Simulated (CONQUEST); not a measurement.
# Energy of TiGa along an even scaling of the cell

System: TiGa (2 atoms in the cell).
Method: Kohn-Sham DFT of a periodic cell, PBE, PseudoDojo NC PBE, no spin polarisation (CONQUEST 1.3).

The 7 runs differ only in the geometry, by an even scaling of the cell at fixed fractional positions. The structure derives from a Materials Project entry.

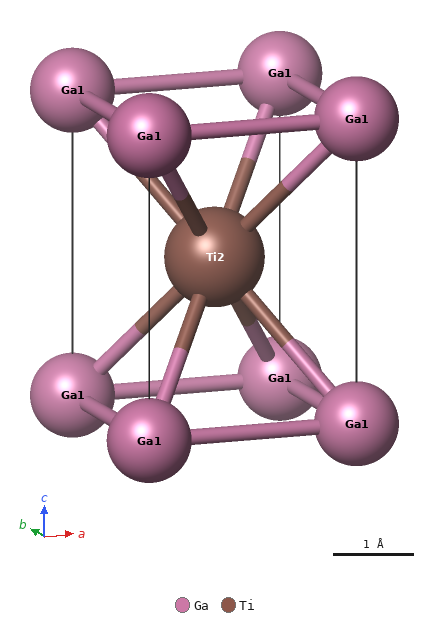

Figure 1. The structure of run 4 (ball-and-stick view of the cell of the calculation, seen slightly off an axis; atoms are numbered from 1 in the order of the input).

## Input of run 4
```
IO.Title TiGa
IO.Coordinates coords.dat
IO.FractionalAtomicCoords T
IO.Iprint 2
IO.Iprint_init 1
General.NumberOfSpecies 2
General.PseudopotentialType hamann
AtomMove.TypeOfRun static
AtomMove.FullStress T
Grid.PointsAlongX 32
Grid.PointsAlongY 32
Grid.PointsAlongZ 48
DM.SolutionMethod diagon
Diag.MPMesh T
Diag.GammaCentred T
Diag.MPMeshX 9
Diag.MPMeshY 9
Diag.MPMeshZ 7
Diag.kT 0.00183747
minE.SCTolerance 1e-6
SC.MaxIters 100
IO.AtomChargeOutput T
%block ChemicalSpeciesLabel
1 69.720 Ga
2 47.880 Ti
%endblock
```

Command:
```bash
OMP_NUM_THREADS=1 Conquest
```

Lattice vectors (Å) and fractional positions of run 4:
```
   2.795961    0.000000    0.000000
   0.000000    2.795961    0.000000
   0.000000    0.000000    3.952888
Ga  0.000000  0.000000  0.000000
Ti  0.500000  0.500000  0.500000
```

Run 5 has the same physical settings and fractional positions; its lattice vectors (Å) are:
```
   2.814478    0.000000    0.000000
   0.000000    2.814478    0.000000
   0.000000    0.000000    3.979067
```

## Results, with one run withheld

| run | volume per atom (Å³) | free energy per atom, from the lowest run given (meV) | pressure (GPa) |
| --- | --- | --- | --- |
| 1 | 14.524 | 58.21 | 13.41 |
| 2 | 14.833 | 35.68 | 9.79 |
| 3 | 15.142 | 19.28 | 7.39 |
| 4 | 15.451 | 8.01 | 4.24 |
| 5 | 15.760 | ? | ? |
| 6 | 16.069 | 0.00 | −0.05 |
| 7 | 16.378 | 2.70 | −2.29 |

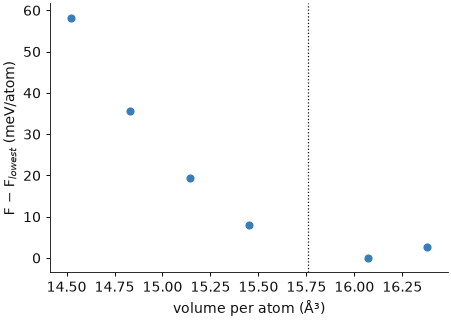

Figure 2. Free energy per atom of the runs given; the dotted line marks run 5.

What should run 5 give?

A cubic polynomial in V^(−2/3) (the Birch–Murnaghan form), fitted to the 6 runs given, misses them by at most 0.11 meV per atom. With x = V^(−2/3) − 0.16172 Å⁻², it reads F = 10.221 + 4563.3 x + 5.0342e+05 x² − 1.7021e+06 x³ (meV per atom). At run 5 it gives 1.72 meV per atom, and the run itself gives 2.15. The slope of the fit gives a pressure −dF/dV of 2.02 GPa there, and the run prints 2.20 GPa. The two needn't agree exactly: the fit is approximate, and the printed stress carries an error of its own. The fit has its minimum at 16.031 Å³ per atom, where V d²F/dV² gives 116 GPa. Cell shape and fractional positions are held, so this is the stiffness under even scaling; the relaxed bulk modulus wasn't computed.

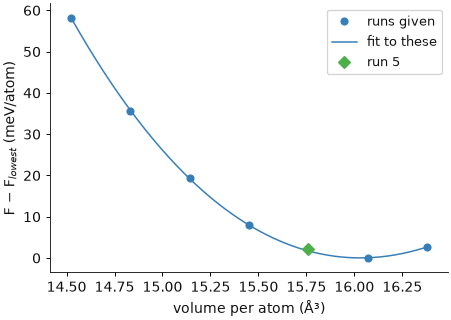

Figure 3. The fit and the withheld run.

## Some lines of the output (run 5)
```
[...]
          DFT Total Energy                 :      -135.838858376638399 Ha
          Free Energy (E-TS)               :      -135.843761304307662 Ha
          DFT Total Energy                 :      -135.836263484723929 Ha
          Free Energy (E-TS)               :      -135.842064356164968 Ha
          DFT Total Energy                 :      -135.841636668011404 Ha
          Free Energy (E-TS)               :      -135.842067717159665 Ha
          DFT Total Energy                 :      -135.841651042636897 Ha
          Free Energy (E-TS)               :      -135.842067621423325 Ha
          DFT Total Energy                 :      -135.841652106037884 Ha
          Free Energy (E-TS)               :      -135.842067355212976 Ha
          DFT Total Energy                 :      -135.841651897217446 Ha
      | Free Energy as E-TS      =      -135.842067355212976 Ha
      |* DFT total energy        =      -135.841651897217446 Ha
    force: Average pressure:      2.20486984 GPa
```

Notes: Further notes kept with the run: readDiagInfo: matrix size is a prime number 37; readDiagInfo: prime: set block_size_c = block_size_r = 1. With a small basis of atomic orbitals these values can differ much from converged plane-wave results.

Run times: 7 timed runs behind this (PBE equation of state) took 1.9 to 2 min of wall time each (median 1.9 min), on one thread of Intel Xeon at 2.6 GHz (Ice Lake). The hosts were shared, so the times are rough.
